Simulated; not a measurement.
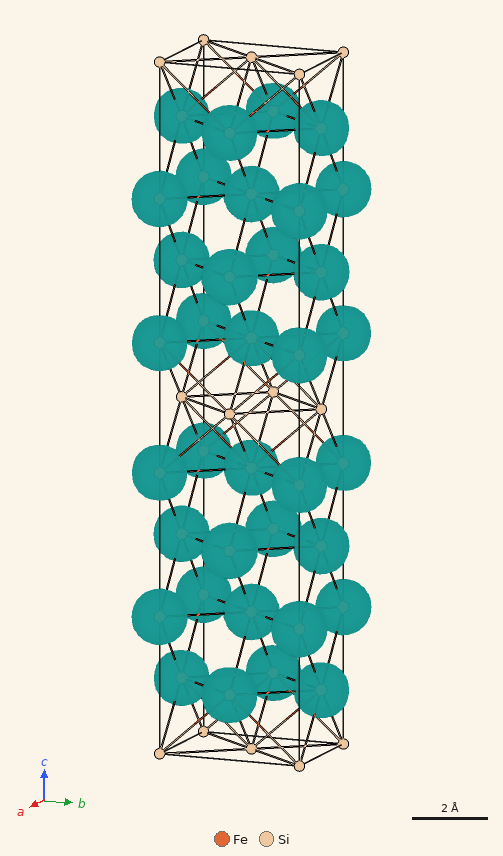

The picture shows: Fe$_{4}$Si. Isosurfaces of the spin density (up minus down) at +0.4 (teal) and −0.4 e/Å³ (pink), seen slightly off an axis. Sticks mark near contacts.

Space group Fmmm; a cell that goes back to a database of computed crystals (as listed there, or changed since), not necessarily the ambient phase; not relaxed (largest force 1.7 eV/Å); computed pressure about 33 GPa in this cell; spin-polarised.

These are results of Kohn-Sham DFT of a periodic cell, PBEsol, built-in PAW, not measurements.

Core electrons are frozen (PAW), and the valence fields are smoothed inside the atomic spheres.

Q: Describe the spin distribution.

A: The largest spin moments sit on Fe: +3.4 μB (×8) and +3.2 μB (×8) in one cell of 20 atoms, with smaller moments on other sites: Si (up to +0.36 μB): parallel moments (a ferromagnetic arrangement) in this solution. The cell of the calculation (5 atoms) carries 15.0 μB of net spin moment. Only one sign reaches the isovalue.

Timing: the PBEsol single point behind this (5 atoms in its input) took 15 s (wall time) on 2 threads of Intel Xeon 6975P-C (Granite Rapids), with a peak memory of 0.77 GiB. The host was shared with other jobs. The program was a development build.
